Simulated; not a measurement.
## Nudged elastic band, with input and output: Zr8S17 (part 2 of 2)

Zr8S17 (defect cell, 25 atoms in the cell); DFT PBE, scalar-relativistic, plane waves, PAW, no spin polarisation; cutoff 420 eV, 2×2×2 k-mesh, Gaussian smearing of 0.02 eV. The structure derives from a Materials Project entry. It belongs to a series of runs on one base structure; here: climbing-image band for the jump of S by 2.46 A.

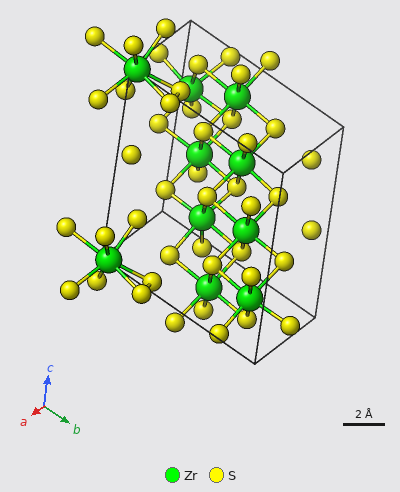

The starting structure (ball-and-stick view of the cell of the calculation, seen slightly off an axis; bonded neighbours outside the cell are drawn too). An atom can appear more than once, as a periodic image.

## Output, continued
```
--- Forces (eV/Å), atoms counted from 1 ---
  atom   1  Zr    -0.00014089     0.04346465     0.01618613
  atom   2  Zr    -0.00203931     0.00005710     0.00026715
  atom   3  Zr    -0.00001019     0.00001715    -0.00000141
  atom   4  Zr     0.00204038     0.00003127    -0.00040403
  atom   5  Zr     0.00014093    -0.04347409    -0.01613469
  atom   6  Zr    -0.00213880     0.00005677    -0.00017968
  atom   7  Zr     0.00001047     0.00001680    -0.00000192
  atom   8  Zr     0.00213784    -0.00001637     0.00019443
  atom   9  S     -0.00187665    -0.00241782    -0.00327542
  atom  10  S     -0.00017724    -0.03728487    -0.00427989
  atom  11  S      0.00736514     0.00223142     0.00303653
  atom  12  S     -0.00300343     0.01079694     0.00007950
  atom  13  S     -0.00732214     0.00238261     0.00312135
  atom  14  S      0.00005376     0.01388127     0.00145052
  atom  15  S      0.00184994    -0.00230583    -0.00331343
  atom  16  S      0.00294932     0.01067102     0.00014197
  atom  17  S     -0.00005343    -0.01407226    -0.00120819
  atom  18  S      0.00732840    -0.00239525    -0.00311176
  atom  19  S      0.00300156    -0.01081443    -0.00008463
  atom  20  S     -0.00737158    -0.00224370    -0.00302725
  atom  21  S      0.00017590     0.03727330     0.00428062
  atom  22  S      0.00187242     0.00236882     0.00326552
  atom  23  S     -0.00294751    -0.01068800    -0.00014757
  atom  24  S     -0.00184483     0.00225851     0.00330329
  atom  25  S     -0.00000021     0.00020508    -0.00015771
  max |Σ_I F_I| component: 5.66e-7 eV/Å
--- Band table (eV) ---
  k-point 0: bands = ["-43.5508", "-43.5507", "-43.4272", "-43.4214", "-43.3411", "-43.3411", "-43.3136", "-43.3102", "-21.6294", "-21.6173", "-21.6069", "-21.6008", "-21.5544", "-21.5493", "-21.5276", "-21.4999", "-21.4945", "-21.4668", "-21.4610", "-21.4297", "-21.4278", "-21.4072", "-21.4000", "-21.3946", "-21.3772", "-21.3676", "-21.3654", "-21.3550", "-21.3462", "-21.3086", "-21.2962", "-21.2810", "-7.0867", "-6.8939", "-6.6108", "-6.3417", "-6.2335", "-6.1564", "-6.1069", "-6.0963", "-6.0069", "-5.9243", "-5.8606", "-5.8545", "-5.8466", "-5.7372", "-5.6747", "-5.5838", "-5.5362", "0.8984", "1.2068", "1.3354", "1.7619", "1.8306", "1.8749", "1.8850", "1.9319", "2.0012", "2.1665", "2.1806", "2.2677", "2.3288", "2.3320", "2.3846", "2.4876", "2.5644", "2.6556", "2.7593", "2.8069", "2.9176", "2.9347", "3.0547", "3.1209", "3.1376", "3.2109", "3.2240", "3.3045", "3.4362", "3.4464", "3.4713", "3.5449", "3.6698", "3.8339", "3.8538", "3.9872", "4.0477", "4.2247", "4.2969", "4.3228", "4.3952", "4.4198", "4.6039", "4.6261", "4.8184", "4.8286", "4.8294", "5.0047", "5.0902", "5.5364", "5.6205", "6.8462", "6.9613", "7.1088", "7.1552", "7.2436", "7.5905", "7.6245", "7.7145", "7.9441", "8.0761", "8.1824", "8.2731", "8.2960", "8.3489", "8.3690", "8.6589", "8.7270", "8.7522", "8.8751", "8.8952", "8.9526", "8.9626", "8.9676", "9.7146"]
  k-point 1: bands = ["-43.5508", "-43.5507", "-43.4272", "-43.4214", "-43.3411", "-43.3411", "-43.3136", "-43.3102", "-21.6295", "-21.6173", "-21.6069", "-21.6007", "-21.5543", "-21.5489", "-21.5282", "-21.4999", "-21.4945", "-21.4667", "-21.4610", "-21.4297", "-21.4277", "-21.4073", "-21.4000", "-21.3946", "-21.3772", "-21.3675", "-21.3654", "-21.3550", "-21.3462", "-21.3086", "-21.2963", "-21.2810", "-7.2430", "-6.5531", "-6.5412", "-6.5307", "-6.1861", "-6.1723", "-6.1265", "-6.0867", "-6.0421", "-5.9181", "-5.8763", "-5.8689", "-5.8535", "-5.7544", "-5.6656", "-5.5914", "-5.5592", "1.2559", "1.3855", "1.4483", "1.5406", "1.5572", "1.6968", "1.8906", "1.9912", "2.0258", "2.0654", "2.1242", "2.2145", "2.3705", "2.3874", "2.4207", "2.4333", "2.6322", "2.6572", "2.7403", "2.7874", "2.8661", "2.9893", "3.0345", "3.0821", "3.1332", "3.2224", "3.2362", "3.2778", "3.3721", "3.4685", "3.4911", "3.5595", "3.6011", "3.8408", "3.8438", "3.8784", "4.0599", "4.1534", "4.2170", "4.3338", "4.3376", "4.4944", "4.6093", "4.6955", "4.7369", "4.8677", "4.8992", "5.2001", "5.2197", "5.7182", "5.7594", "6.8467", "7.0149", "7.0545", "7.1909", "7.2641", "7.4379", "7.4457", "7.7508", "8.0149", "8.0787", "8.0895", "8.2443", "8.2501", "8.3234", "8.4403", "8.6354", "8.7069", "8.8493", "8.8890", "8.9173", "8.9435", "8.9824", "8.9943", "9.5411"]
  k-point 2: bands = ["-43.5508", "-43.5507", "-43.4272", "-43.4214", "-43.3414", "-43.3408", "-43.3137", "-43.3102", "-21.6277", "-21.6204", "-21.6057", "-21.6034", "-21.5525", "-21.5483", "-21.5128", "-21.5096", "-21.4946", "-21.4698", "-21.4557", "-21.4513", "-21.4213", "-21.4163", "-21.4054", "-21.3754", "-21.3742", "-21.3668", "-21.3541", "-21.3462", "-21.3426", "-21.3405", "-21.2936", "-21.2764", "-7.1964", "-6.7538", "-6.4574", "-6.4021", "-6.3224", "-6.1743", "-6.1065", "-6.0446", "-6.0154", "-5.9854", "-5.9672", "-5.8218", "-5.8018", "-5.6892", "-5.6869", "-5.5888", "-5.5453", "1.0006", "1.2667", "1.3370", "1.6531", "1.7382", "1.8076", "1.9626", "2.0095", "2.0731", "2.1667", "2.1918", "2.2464", "2.3013", "2.3422", "2.4201", "2.4559", "2.5687", "2.6636", "2.7475", "2.7889", "2.8334", "2.8864", "3.0246", "3.0403", "3.1025", "3.2069", "3.2689", "3.3341", "3.3948", "3.5156", "3.5699", "3.6457", "3.6626", "3.7814", "3.8317", "3.9364", "4.0637", "4.1271", "4.1724", "4.2608", "4.3735", "4.4490", "4.6046", "4.6639", "4.6796", "4.8753", "4.9318", "5.0406", "5.2563", "5.5115", "5.7886", "6.8526", "7.0679", "7.1991", "7.2566", "7.3628", "7.4628", "7.5544", "7.7329", "7.8545", "7.9150", "8.0200", "8.0683", "8.3700", "8.5443", "8.5641", "8.5795", "8.6684", "8.7147", "8.7658", "8.9308", "9.0102", "9.0459", "9.1236", "9.6515"]
  k-point 3: bands = ["-43.5508", "-43.5507", "-43.4272", "-43.4214", "-43.3414", "-43.3408", "-43.3137", "-43.3102", "-21.6277", "-21.6204", "-21.6057", "-21.6034", "-21.5525", "-21.5483", "-21.5128", "-21.5096", "-21.4946", "-21.4698", "-21.4557", "-21.4513", "-21.4213", "-21.4163", "-21.4054", "-21.3754", "-21.3742", "-21.3668", "-21.3541", "-21.3462", "-21.3426", "-21.3405", "-21.2936", "-21.2764", "-7.1964", "-6.7538", "-6.4574", "-6.4021", "-6.3225", "-6.1742", "-6.1065", "-6.0446", "-6.0154", "-5.9854", "-5.9672", "-5.8217", "-5.8018", "-5.6892", "-5.6870", "-5.5888", "-5.5453", "1.0005", "1.2666", "1.3370", "1.6531", "1.7383", "1.8076", "1.9625", "2.0096", "2.0731", "2.1667", "2.1917", "2.2464", "2.3014", "2.3422", "2.4202", "2.4559", "2.5687", "2.6635", "2.7475", "2.7889", "2.8334", "2.8863", "3.0246", "3.0403", "3.1025", "3.2069", "3.2689", "3.3342", "3.3948", "3.5156", "3.5699", "3.6458", "3.6626", "3.7814", "3.8317", "3.9363", "4.0637", "4.1271", "4.1724", "4.2608", "4.3735", "4.4491", "4.6046", "4.6639", "4.6796", "4.8753", "4.9318", "5.0406", "5.2563", "5.5115", "5.7886", "6.8526", "7.0679", "7.1991", "7.2565", "7.3628", "7.4629", "7.5545", "7.7328", "7.8545", "7.9149", "8.0201", "8.0683", "8.3701", "8.5443", "8.5640", "8.5795", "8.6684", "8.7147", "8.7658", "8.9309", "9.0102", "9.0458", "9.1236", "9.6515"]
this run last wrote the band of iteration 7 to [file]
--- NEB band (7 images, 7 band iterations, 342 SCF iterations) ---
  forward barrier  = 1.451417 eV
  backward barrier = 1.451417 eV
  lagrangian_above_aufbau_ev (what the smearing adds, to first order; not taken off the barriers): saddle image -0.000001 eV, end points -0.000000 and -0.000000 eV
  climbing image's point = of an order that was not read
  energies are F+E_penalty+E_count in eV, relative to image 0
  image     s (Å)  Δ vs image 0  max|band force component| (eV/Å)
      0    0.0000      0.000000                                 —
      1    0.6870      0.179240                          4.310e-2
      2    1.3740      0.841526                          4.190e-2
  *   3    2.0610      1.451417                          4.350e-2
      4    2.7478      0.841309                          4.186e-2
      5    3.4348      0.179209                          4.309e-2
      6    4.1218     -0.000000                                 —
  climbing-image geometry (image 3):
  cell:  # Å, volume = 635.8533 Å³
    - [0.0, 6.3829682806, -6.7579064893]
    - [0.0, 6.3829682806, 6.7579064893]
    - [7.37041691, -6.3829682806, 0.0]
  atoms:
    - { symbol: Zr, position: [-0.04464514850084402, 0.05389080071926428, 5.984761720269697e-6] }
    - { symbol: Zr, position: [0.12245590433462648, 0.122433064920511, 0.7448898771124386] }
    - { symbol: Zr, position: [0.25000056310078916, 0.2500000964569901, 0.500000326043823] }
    - { symbol: Zr, position: [0.37754387682840707, 0.3775670360975727, 0.2551101005780416] }
    - { symbol: Zr, position: [0.5446450416833465, 0.4461098131755403, -5.973579997104004e-6] }
    - { symbol: Zr, position: [0.6273326318643431, 0.6273412454932226, 0.7546688640149423] }
    - { symbol: Zr, position: [0.7500002235584565, 0.7499997732906961, 0.4999996559184756] }
    - { symbol: Zr, position: [0.8726682969007474, 0.8726590665198252, 0.24533116489792842] }
    - { symbol: S, position: [0.8516796837671795, 0.6115254156792963, 0.279270967057838] }
    - { symbol: S, position: [0.9391679859185994, 0.7626888946046989, 9.302338821313168e-7] }
    - { symbol: S, position: [0.05003326687573528, 0.8730343918863281, 0.7727613051600605] }
    - { symbol: S, position: [0.18911324201977098, 0.9733963561454508, 0.49550404250170843] }
    - { symbol: S, position: [0.2772728463651209, 0.10028267597203223, 0.22723996993073312] }
    - { symbol: S, position: [0.4257028231996336, 0.19020839299980438, 9.308036847450533e-6] }
    - { symbol: S, position: [0.5724073525249647, 0.33226034807613863, 0.720725814178278] }
    - { symbol: S, position: [0.6935969427894809, 0.477896451255846, 0.5044935502517488] }
    - { symbol: S, position: [0.07429888158548845, 0.30978941284432127, -9.323474409237965e-6] }
    - { symbol: S, position: [0.22272731947604368, 0.3997173584817722, 0.7727598244391237] }
    - { symbol: S, position: [0.3108878030339398, 0.5266041280623761, 0.504496248632507] }
    - { symbol: S, position: [0.44996706924254604, 0.6269658399327166, 0.22723887428198158] }
    - { symbol: S, position: [0.5608330000194552, 0.7373119498556922, -8.862984651444564e-7] }
    - { symbol: S, position: [0.6483213881366293, 0.8884751233450271, 0.7207288256585359] }
    - { symbol: S, position: [0.8064037798960888, 0.022103760754249968, 0.4955061557768563] }
    - { symbol: S, position: [0.9275939036656473, 0.16774038392603002, 0.27927439215035554] }
    - { symbol: S, position: [0.7499913217138043, 0.24999821950459697, 1.7350452435754409e-9] }
```

## The last band as extended XYZ (Å, eV, eV/Å)
```
25
Lattice="0.0000 6.3830 -6.7579 0.0000 6.3830 6.7579 7.3704 -6.3830 0.0000" Properties=species:S:1:pos:R:3:forces:R:3 image=0 energy=-48842.19683
Zr   -0.0001    0.0450    0.4119    0.0023  -0.0095  -0.0047
Zr    5.3714   -3.1688   -0.2347   -0.0092   0.0061   0.0017
Zr    3.6737    0.0223   -0.0131    0.0067  -0.0010   0.0002
Zr    1.9989    3.2146   -0.2345    0.0123   0.0074  -0.0036
Zr   -0.0005    6.3441    0.0415    0.0030  -0.0053  -0.0013
Zr    5.5790    3.1843    0.0012    0.0008   0.0054  -0.0038
Zr    3.6965    6.4054   -0.0131   -0.0087  -0.0047   0.0018
Zr    1.7910    9.5680    0.0000    0.0000   0.0002   0.0001
S     1.8463    7.4285   -1.4229   -0.0001  -0.0006  -0.0005
S    -0.0002   10.7300   -1.3249   -0.0003  -0.0034   0.0017
S     5.6307    0.9924    5.3835    0.0045  -0.0070  -0.0028
S     3.5725    4.2821    5.2016   -0.0007  -0.0009   0.0018
S     1.7390    0.9925   -1.3740   -0.0019  -0.0080  -0.0025
S     0.0001    4.2440   -1.4802   -0.0020   0.0017   0.0056
S     5.5238    1.0462   -1.4232    0.0001  -0.0039   0.0000
S     3.7984    4.2820   -1.5562   -0.0016  -0.0025   0.0048
S     0.0001    2.5408    1.3479   -0.0028   0.0084   0.0004
S     5.4873   -1.0893    1.3876   -0.0001   0.0000  -0.0018
S     3.6194    2.1469    1.4051   -0.0002  -0.0028   0.0005
S     1.8825    5.2927    1.3876    0.0019   0.0068  -0.0029
S     0.0001    8.4746    1.4751    0.0009   0.0026  -0.0016
S     5.3809    5.1962    1.5111   -0.0007   0.0049   0.0061
S     3.7511    2.1464   -5.3532   -0.0010   0.0017   0.0010
S     1.9901    5.1955   -5.2467   -0.0015   0.0049   0.0028
S     0.0028    7.4128   -4.0499   -0.0016  -0.0008  -0.0032
25
Lattice="0.0000 6.3830 -6.7579 0.0000 6.3830 6.7579 7.3704 -6.3830 0.0000" Properties=species:S:1:pos:R:3:forces:R:3 image=2 energy=-48841.35530
Zr    0.0001   -0.0216    0.5727   -0.0002  -0.2579  -0.2288
Zr    5.4209   -3.1683   -0.0250   -0.2299   0.0124  -0.0490
Zr    3.6743    0.0168    0.0061   -0.0389   0.0010   0.0634
Zr    1.9495    3.2147   -0.0247    0.2299   0.0126  -0.0496
Zr    0.0000    6.3741   -0.5857    0.0002   0.0813   0.2894
Zr    5.5624    3.2008   -0.0049   -0.0031  -0.0158   0.0184
Zr    3.6961    6.3998    0.0061    0.0388   0.0011   0.0634
Zr    1.8080    9.5836   -0.0050    0.0030  -0.0156   0.0188
S     2.0550    7.5542   -1.5729   -0.0217  -0.0583   0.1806
S     0.0000   10.8335   -1.2434   -0.0001  -0.1720  -0.1239
S     5.6927    0.9873    5.5444   -0.0131   0.0479  -0.0218
S     3.6736    4.2500    5.2793    0.0698  -0.0672  -0.0306
S     1.6778    0.9874   -1.2135    0.0132   0.0480  -0.0218
S     0.0001    4.0138   -1.5631    0.0000   0.2123   0.1168
S     5.3154    1.1712   -1.5728    0.0216  -0.0582   0.1806
S     3.6968    4.2500   -1.4784   -0.0699  -0.0673  -0.0305
S     0.0000    2.3206    1.7882    0.0001  -0.4636   0.6461
S     5.6917   -0.9784    1.2118   -0.0045  -0.1052   0.0812
S     3.6932    2.1322    1.4682   -0.0822  -0.0342   0.0632
S     1.6787    5.4046    1.2119    0.0045  -0.1052   0.0812
S     0.0000    8.3072    1.2156    0.0001   0.0426   0.1032
S     5.2894    5.1636    1.5700   -0.0820  -0.1967  -0.1414
S     3.6773    2.1322   -5.2898    0.0823  -0.0342   0.0631
S     2.0810    5.1635   -5.1880    0.0821  -0.1969  -0.1414
S     0.0000    6.8466   -3.7506    0.0000   1.3890  -1.1310
25
Lattice="0.0000 6.3830 -6.7579 0.0000 6.3830 6.7579 7.3704 -6.3830 0.0000" Properties=species:S:1:pos:R:3:forces:R:3 image=4 energy=-48841.35552
Zr    0.0000    0.0089    0.5857   -0.0002  -0.0812  -0.2895
Zr    5.4209   -3.2147    0.0247   -0.2299  -0.0126   0.0496
Zr    3.6961   -0.0168   -0.0061    0.0389  -0.0010  -0.0634
Zr    1.9495    3.1683    0.0250    0.2299  -0.0124   0.0490
Zr   -0.0001    6.4045   -0.5727    0.0002   0.2579   0.2290
Zr    5.5624    3.1823    0.0050   -0.0030   0.0156  -0.0188
Zr    3.6743    6.3662   -0.0061   -0.0388  -0.0011  -0.0634
Zr    1.8080    9.5652    0.0048    0.0031   0.0158  -0.0184
S     2.0810    7.6024   -1.5700    0.0820   0.1967   0.1414
S     0.0000   10.8417   -1.2156   -0.0001  -0.0426  -0.1033
S     5.6917    0.9784    5.5460   -0.0045   0.1052  -0.0812
S     3.6773    4.2508    5.2897    0.0822   0.0342  -0.0632
S     1.6787    0.9784   -1.2118    0.0046   0.1052  -0.0812
S     0.0000    4.0623   -1.7882   -0.0001   0.4635  -0.6459
S     5.2894    1.2194   -1.5700   -0.0821   0.1968   0.1414
S     3.6931    4.2507   -1.4681   -0.0823   0.0342  -0.0631
S    -0.0001    2.3692    1.5631    0.0000  -0.2123  -0.1168
S     5.6926   -0.9874    1.2135   -0.0132  -0.0480   0.0218
S     3.6968    2.1329    1.4786   -0.0697   0.0671   0.0306
S     1.6777    5.3957    1.2135    0.0131  -0.0479   0.0218
S     0.0000    8.3154    1.2434    0.0001   0.1720   0.1238
S     5.3154    5.2118    1.5729    0.0217   0.0584  -0.1805
S     3.6736    2.1330   -5.2795    0.0698   0.0672   0.0305
S     2.0550    5.2117   -5.1851   -0.0217   0.0582  -0.1805
S     0.0000    5.9193   -3.0072    0.0000  -1.3888   1.1306
25
Lattice="0.0000 6.3830 -6.7579 0.0000 6.3830 6.7579 7.3704 -6.3830 0.0000" Properties=species:S:1:pos:R:3:forces:R:3 image=6 energy=-48842.19683
Zr    0.0005    0.0388   -0.0415   -0.0030   0.0053   0.0013
Zr    5.3715   -3.2146    0.2345   -0.0123  -0.0074   0.0036
Zr    3.6967   -0.0223    0.0131   -0.0067   0.0010  -0.0002
Zr    1.9990    3.1688    0.2347    0.0092  -0.0061  -0.0017
Zr    0.0001    6.3380   -0.4119   -0.0023   0.0095   0.0047
Zr    5.5794    3.1980    0.0000    0.0000  -0.0002  -0.0001
Zr    3.6739    6.3605    0.0131    0.0087   0.0047  -0.0018
Zr    1.7915    9.5816   -0.0012   -0.0008  -0.0054   0.0038
S     1.9895    7.5698   -1.5111    0.0007  -0.0049  -0.0061
S    -0.0001   10.6744   -1.4751   -0.0009  -0.0026   0.0016
S     5.4879    1.0903    5.3703   -0.0019  -0.0068   0.0029
S     3.7510    4.2360    5.3529    0.0002   0.0028  -0.0005
S     1.8831    1.0893   -1.3876    0.0001   0.0000   0.0018
S    -0.0001    3.8422   -1.3479    0.0028  -0.0084  -0.0004
S     5.3803    1.1875   -1.5112    0.0015  -0.0049  -0.0028
S     3.6193    4.2365   -1.4047    0.0010  -0.0017  -0.0010
S    -0.0001    2.1390    1.4802    0.0020  -0.0017  -0.0056
S     5.6314   -0.9925    1.3740    0.0019   0.0080   0.0025
S     3.7979    2.1009    1.5563    0.0007   0.0009  -0.0018
S     1.7397    5.3906    1.3744   -0.0045   0.0070   0.0028
S     0.0002    8.4189    1.3249    0.0003   0.0034  -0.0017
S     5.5241    5.3374    1.4229    0.0001   0.0006   0.0005
S     3.5720    2.1010   -5.2017    0.0016   0.0025  -0.0048
S     1.8466    5.3367   -5.3347   -0.0001   0.0039   0.0000
S    -0.0028    5.3532   -2.7080    0.0016   0.0008   0.0032
```

## Key numbers

| quantity | value |
| --- | --- |
| outcome | converged |
| highest image above the start | 1.451 eV |
| highest image above the end | 1.451 eV |
| electrons treated | 198 |
| wall time | 8.6 min (CPU time 29 min) |
| peak memory | 2.6 GiB |

## Notes

The order of the saddle point was not checked.
